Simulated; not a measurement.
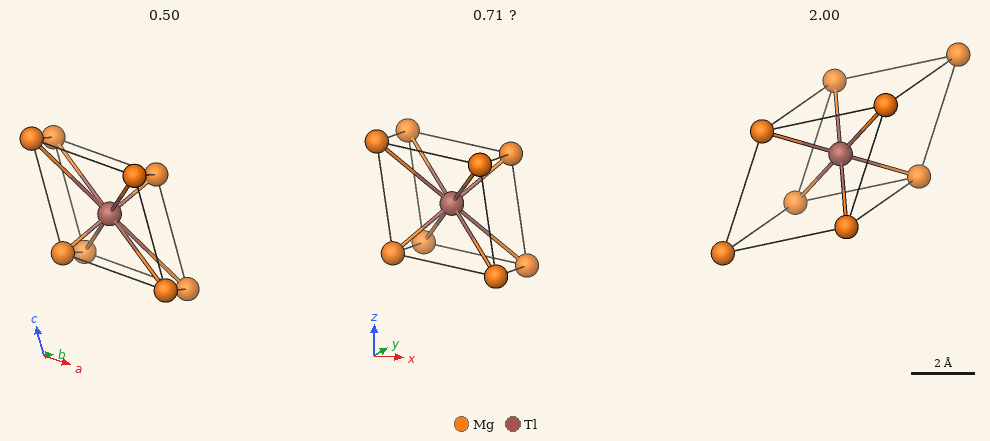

Energy scan for crystalline MgTl (Pm-3m), in which the ratio of the cell's length along [111] to its lengths across, counted as 1 for the reference, is changed at fixed volume (a trigonal path), with the atoms kept at their fractional coordinates. x, y and z are the Cartesian axes of the input. The picture is a ball-and-stick view of the cell of the calculation, seen slightly off an axis.

Theory: DFT PBEsol, scalar-relativistic, plane waves, PAW. Settings: plane-wave cutoff 420 eV; k-point mesh 14 × 14 × 14; occupations gaussian; smearing width 0.15 eV; no spin polarisation. Energies (free energies at the smearing named) are counted from the cell as listed in its source, which wasn't relaxed.

```
axial ratio over its reference value  ΔE (meV/atom)
                                0.50           3562
                                0.60           1326
                                0.71              ?
                                0.85             40
                                0.93              6
                                1.00              0
                                1.08              4
                                1.20             19
                                1.41             78
                                1.70            176
                                2.00            221
```

Question: Estimate the missing energy from the other rows, and compare with the calculation.

Answer: A straight line between the two neighbours gives 760 meV/atom. A cubic through the four nearest rows (0.50, 0.60, 0.85, 0.93) gives, with Lagrange weights, (−0.2251)(3562) + (0.7840)(1326) + (0.7260)(40) + (−0.2849)(6) = 265 meV/atom. The calculation gives 364 meV/atom, so the cubic is 99 meV/atom too low and the straight line 396 meV/atom too high, as the curve bends upwards here.

The whole profile:

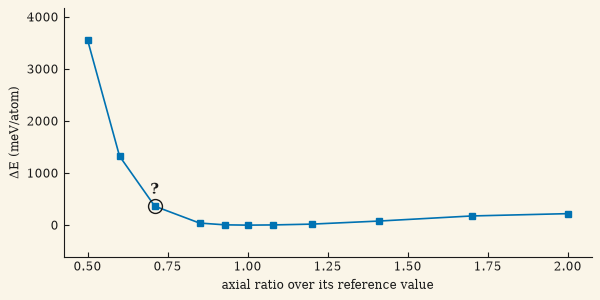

Run times: 11 of the runs behind this (PBEsol single point; inputs of 2 atoms) took 4 to 14 s of wall time each (median 11 s), on one thread of Arm Neoverse V1. Launch command: `dft run input.yaml --threads 1 --pin off --max-ram 2560MiB --backend cpu --events-out ev --progress --plain --runs-dir out`. The hosts were shared with other jobs. The program was a development build.
